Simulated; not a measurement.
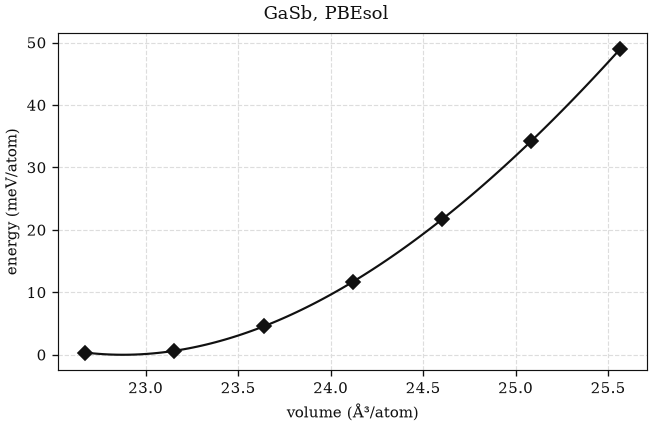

Plotted: energy against volume for GaSb, space group I-4m2 (No. 119).

Starting cell:
```
Sb Ga
1.0
    -2.75343    2.75343    1.59071
     2.75343   -2.75343    1.59071
     2.75343    2.75343   -1.59071
Sb Ga
1 1
Direct
  0.00000 0.00000 0.00000
  0.75000 0.25000 0.50000
```

How it was computed, with an electronic-structure code: all-electron LAPW DFT, no spin polarisation; energies at scaled volumes of the given cell, shape and fractions fixed, counted from the fit's minimum, third-order Birch-Murnaghan fit. Level: PBEsol.

- k mesh: 10×10×10
- occupations: Fermi–Dirac
- smearing width: 0.05 eV
- potentials: all electron LAPW, scalar relativistic
- program settings: basis error eV/atom 0.001

From this curve and the settings, what does the calculation give for the pressure at the same points?

The pressure falls from 0.56 GPa at volume 22.67 Å³/atom to −5.25 GPa at 25.57 Å³/atom, and changes sign near 22.88 Å³/atom.

| volume (Å³/atom) | pressure (GPa) |
| --- | --- |
| 22.67 | 0.56 |
| 23.15 | −0.72 |
| 23.64 | −1.85 |
| 24.12 | −2.86 |
| 24.60 | −3.76 |
| 25.08 | −4.55 |
| 25.57 | −5.25 |

Keep in mind: the atomic fractions, and in a volume scan the shape, are frozen while scaling, which makes layered, chain and framework solids too stiff.

Run time: the PBEsol equation of state behind this (2 atoms in its input) took 5.5 min of wall time on one thread of Arm Neoverse V1. The host was shared, so the time is rough. The program was a development build.
